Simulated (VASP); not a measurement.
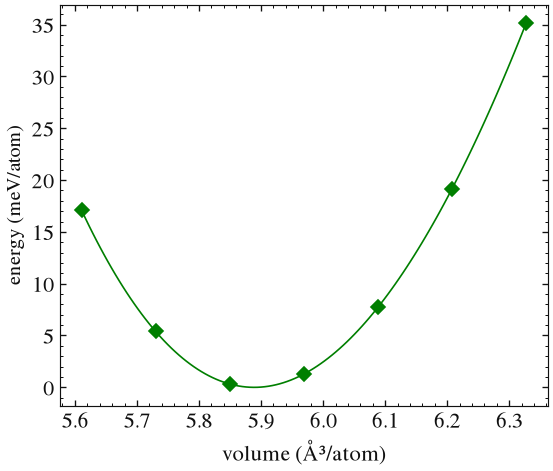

The figure shows the energy against volume for BN, space group P6_3mc (No. 186).

The given structure:
```cif
data_structure
_symmetry_space_group_name_H-M 'P 1'
_symmetry_Int_Tables_number 1
_cell_length_a 2.5539
_cell_length_b 2.5539
_cell_length_c 4.2269
_cell_angle_alpha 90.000
_cell_angle_beta 90.000
_cell_angle_gamma 120.000
_cell_volume 23.88
loop_
_atom_site_label
_atom_site_type_symbol
_atom_site_fract_x
_atom_site_fract_y
_atom_site_fract_z
_atom_site_occupancy
N1 N 0.33333 0.66667 0.12528 1
N2 N 0.66667 0.33333 0.62528 1
B1 B 0.33333 0.66667 0.49972 1
B2 B 0.66667 0.33333 0.99972 1
```

Computed with VASP 6.6.1: plane-wave DFT, no spin polarisation; energies at scaled volumes of the given cell, shape and fractions fixed, counted from the fit's minimum, third-order Birch-Murnaghan fit. Level: PBEsol.

```
       setting                                 value
        k mesh                               12×12×6
   occupations                           Fermi–Dirac
smearing width                               0.05 eV
    potentials  VASP PAW PBE potentials, recommended
   wave cutoff                                520 eV
```

From this curve and the settings, what does the calculation give for the pressure at the same points?

The pressure falls from 20.16 GPa at volume 5.6110 Å³/atom to −24.57 GPa at 6.3273 Å³/atom, and changes sign near 5.89 Å³/atom.

| volume (Å³/atom) | pressure (GPa) |
| --- | --- |
| 5.6110 | 20.16 |
| 5.7303 | 10.84 |
| 5.8497 | 2.36 |
| 5.9691 | −5.35 |
| 6.0885 | −12.37 |
| 6.2079 | −18.76 |
| 6.3273 | −24.57 |

Caveats: the atomic fractions, and in a volume scan the shape, are frozen while scaling, which makes layered, chain and framework solids too stiff.

Wall time of the runs with 4 atoms in the input: PBEsol single point, 9.9 s; PBEsol equation of state (6 runs), 9.8 to 71 s each. They ran on one MPI rank of Intel Xeon 6975P-C (Granite Rapids). Launch command: `mpirun -np 1 vasp_std > vasp.out`. Each time covers all that its run computed. The hosts were shared with other jobs.
